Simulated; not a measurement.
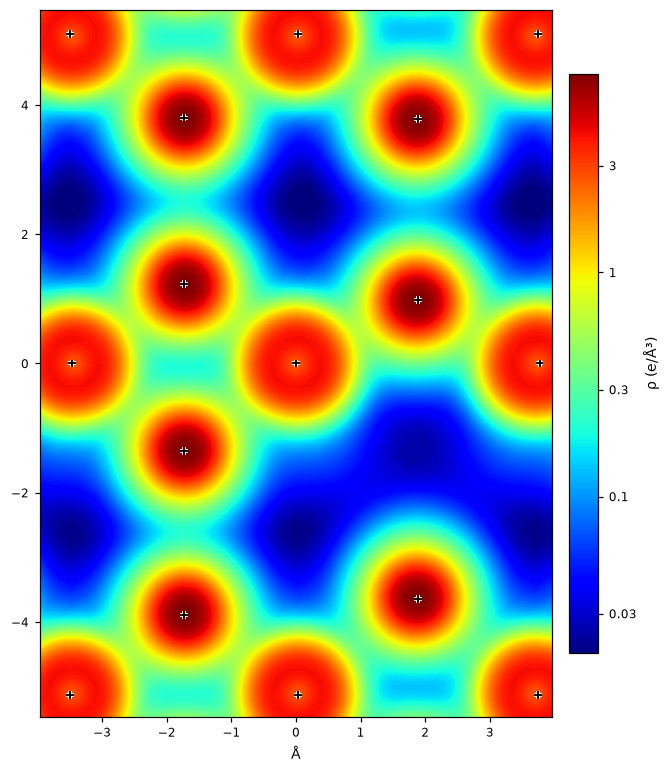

The valence charge density (pseudo) on a plane through atoms (crosses mark nuclei in the plane).

These are results of DFT PBE, scalar-relativistic, plane waves, PAW, not measurements.

Candidates:
A. MgScAlO₄, a = 3.27 Å, b = 3.27 Å, c = 25.07 Å, α = 90.00°, β = 90.00°, γ = 120.00°. Space group R3m; a cell that goes back to a database of computed crystals (as listed there, or changed since), not necessarily the ambient phase.
B. CdTe, a = 6.62 Å, b = 6.62 Å, c = 6.62 Å, α = 90.00°, β = 90.00°, γ = 90.00°. Space group F-43m.
C. Zr₈O₁₅ (cell charge +2, with a compensating background) (cell with a defect), a = 7.23 Å, b = 7.23 Å, c = 7.23 Å, α = 60.00°, β = 60.00°, γ = 60.00°. 

### Which system is this?

Candidate C: Zr₈O₁₅ on the (101̄) plane of the calculation cell, which holds Zr and O. Zr–O (2.12 Å): the density is about 0.62 e/Å³ at the midpoint. Zr–O (2.20 Å): the density is about 0.53 e/Å³ at the midpoint.

Wall times: PBE cell relaxation (2 runs, 2 to 7 atoms), 11 to 28 s each on 2 to 4 threads; PBE relaxation (23 atoms), 49 s on 4 threads. They ran on various AMD EPYC and Intel Xeon processors. This isn't a like-for-like benchmark. The hosts were shared with other jobs. The program was a development build.
